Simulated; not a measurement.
The coordinates of a crystal:

```
CELL_PARAMETERS angstrom
3.78830 0.00000 0.00000
0.00000 3.96142 0.00000
0.00000 0.00000 5.44984
ATOMIC_POSITIONS crystal
Na 0.00000 0.00000 0.00000
Y 0.50000 0.50000 0.50000
F 0.50000 0.00000 0.72804
F 0.00000 0.50000 0.26707
F 0.50000 0.00000 0.27196
F 0.00000 0.50000 0.73293
```

> Interpret the file: composition, symmetry and coordination.

The solid is NaYF4. It is primitive orthorhombic, space group Pmmm (No. 47). Atoms per cell: 6 (1 Na, 1 Y, 4 F). Each Na is bonded to eight F in a cubic arrangement at 2.41 to 2.46 Å. Each Y atom is coordinated by eight F in a cubic arrangement at 2.28 to 2.34 Å. Around each F lie two Na and two Y in a distorted tetrahedral arrangement (2.41 to 2.46 Å to Na, 2.28 to 2.34 Å to Y). With all bonds counted the structure is a three-dimensional framework. Leaving out the bonds to Na, what remains is YF4 layers parallel to (001).

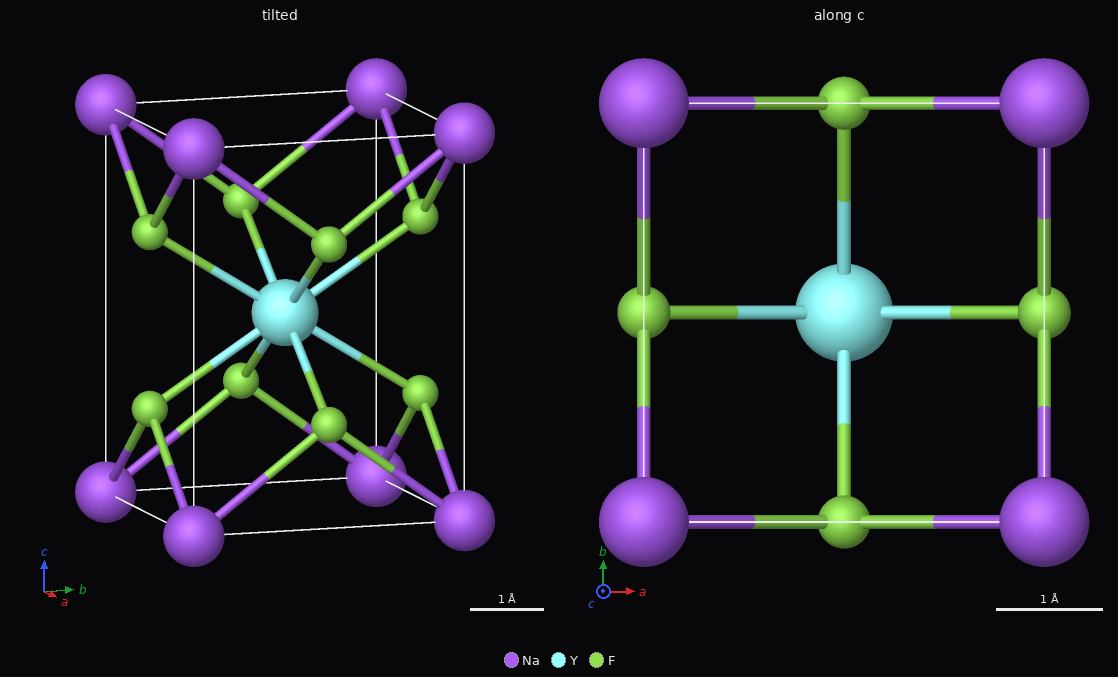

This ball-and-stick model is shown slightly off an axis and along the c axis. Lines trace the edges of the conventional unit cell.

The model was built from a structure listed in the Materials Project. The cell was then strained or its atoms displaced on purpose. A calculation with the program used it as input.

The r2SCAN single point behind this (6 atoms in its input) took 5.7 s (wall time) on 4 threads of Arm Neoverse V2, with a peak memory of 0.61 GiB. Launch command: `dft run input.yaml --threads 4 --pin off --max-ram 4608MiB --backend cpu --events-out ev --progress --plain --runs-dir out`. The host was shared, so the time is rough. The program was a development build.
